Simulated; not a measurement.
**BiH: density, localisation and related maps**

Input

```
crystal:
  lattice:
    - [3.2151828222, 0.0, 0.0263191871]
    - [0.0, 3.4611944813, 0.0]
    - [-0.032606633, 0.0, 7.2446373568]
  atoms:
    - { symbol: Bi, position: [0.0016232922, 0.0, 0.2502490326] }
    - { symbol: Bi, position: [0.9979375, 1.0, 0.7512759301] }
    - { symbol: H, position: [0.0010606408, 0.5, 0.5571060939] }
    - { symbol: H, position: [-0.0006214331, 0.5, 0.9412420782] }
basis:
  ecutwfc: 420
kpoints:
  mp_grid: { grid: [12, 10, 6] }
hamiltonian:
  xc: pbe
scf:
  occupations: { method: gaussian, width: 0.1 }
output:
  forces: true
  stress: true
  eigenvalues: true
  write_density: true
  write_potential: true
  elf: true
  volumetric_format: npy
relax:
  adjacent_minimum: "off"
  f_tol: 0.025
  max_steps: 70
  cell: { stress_tol: 0.12 }
```

Run with:

```sh
dft run input.yaml --threads 2 --pin off --max-ram 5120MiB --backend cpu --events-out ev --progress --plain --runs-dir out
```

Below, planes, directions and counts refer to the conventional cell (a = 6.49 Å, b = 4.21 Å, c = 3.28 Å, α = 90.00°, β = 90.01°, γ = 90.00°).

The fields are those of the relaxed geometry.

Space group Pmma; a cell that goes back to a database of computed crystals (as listed there, or changed since), not necessarily the ambient phase.

Computed with DFT PBE, scalar-relativistic, plane waves, PAW.

In a PAW calculation such maps are meaningful between the atoms, not at the nuclei.

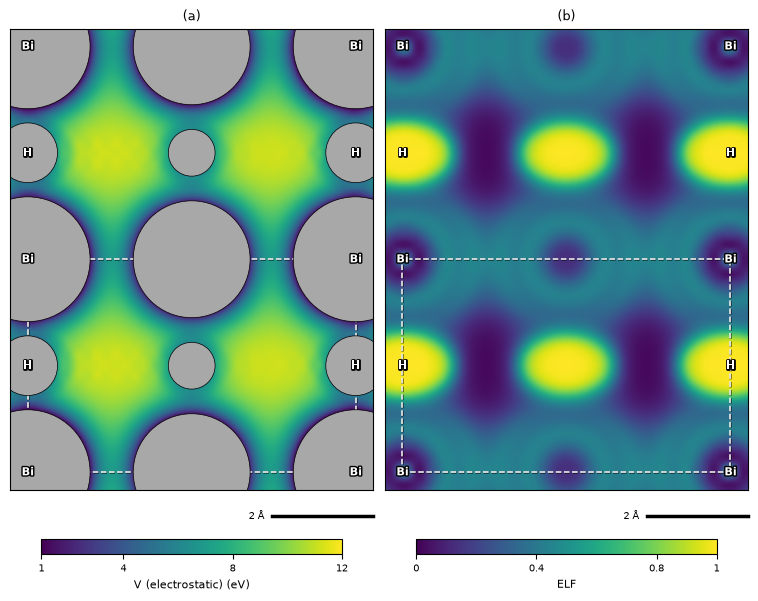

Figure 1. (a) electrostatic potential energy of an electron; (b) ELF on the (001) plane of the conventional cell. Grey discs cover the atomic cores in the potential map.

**Describe what can be read from this map.**

- The plane passes through Bi and H nuclei.
- Atoms just off the plane (Bi, 0.4 Å away and H, 0.4 Å away) can leave unmarked features too.
- Bi–H (2.11 Å): the ELF climbs to about 1 towards the hydrogen.
- The features right at Bi lie inside the PAW spheres, where the map follows smoothed inner orbitals and isn't to be read closely.
- Outside the cores the potential energy rises away from the atoms and is highest about 1.5 Å from the nearest atoms; its zero is arbitrary.

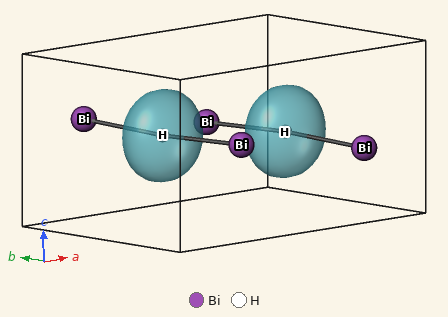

Figure 2. Isosurface of the ELF at 0.75 (cyan), seen at an oblique angle. Only the valence region is drawn (cores and ρ < 0.01 e/Å³ removed). Sticks mark near contacts.

**Describe the localisation domains.**

The ELF exceeds this value in two regions around hydrogen nuclei, counted in one cell of 4 atoms. Any copies at cell faces, edges or corners count once.

**Does the calculation make it a metal, or give it a gap?**

It is gapless in this calculation (a metal or semimetal).

Timing: the PBE cell relaxation behind this (4 atoms in its input) took 8.5 min of wall time on 2 threads of Arm Neoverse V1, with a peak memory of 0.69 GiB. The host was shared, and the program was a development build.
